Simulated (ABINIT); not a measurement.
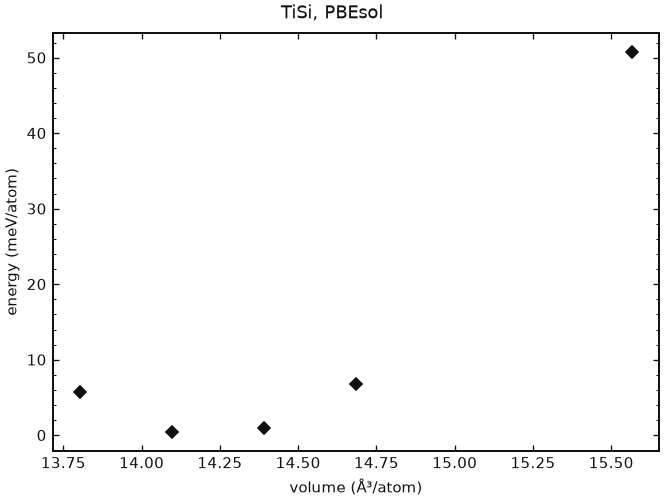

The figure shows the energy against volume for TiSi, space group Amm2 (No. 38).

Starting cell:
```
CELL_PARAMETERS angstrom
3.79895 0.00000 0.00000
0.00000 1.80670 2.13948
0.00000 -1.80670 2.13948
ATOMIC_POSITIONS crystal
Ti 0.00000 0.04484 0.04484
Si 0.50000 0.55666 0.55666
```

Calculation (ABINIT 10.8.3): plane-wave DFT, no spin polarisation; energies at scaled volumes of the given cell, shape and fractions fixed, counted from the fit's minimum, third-order Birch-Murnaghan fit. Level: PBEsol.

- k mesh: 7×10×10
- occupations: Fermi–Dirac
- smearing width: 0.05 eV
- potentials: PseudoDojo NC SR PBEsol v0.4.1 standard
- wave cutoff: 1143 eV

The points at volume 14.98 Å³/atom and 15.27 Å³/atom are left out of the plot. What values does the calculation give there?

| volume (Å³/atom) | energy (meV/atom) |
| --- | --- |
| 14.98 | 17.35 |
| 15.27 | 32.16 |

Limits of the calculation: pressures at fixed basis lie under the slope of the energies; the atomic fractions, and in a volume scan the shape, are frozen while scaling, which makes layered, chain and framework solids too stiff.

The PBEsol equation of state behind this (2 atoms in its input) took 13 min on one thread of Arm Neoverse V1. The command was `abinit run.abi > log 2>&1`. The host was shared with other jobs.
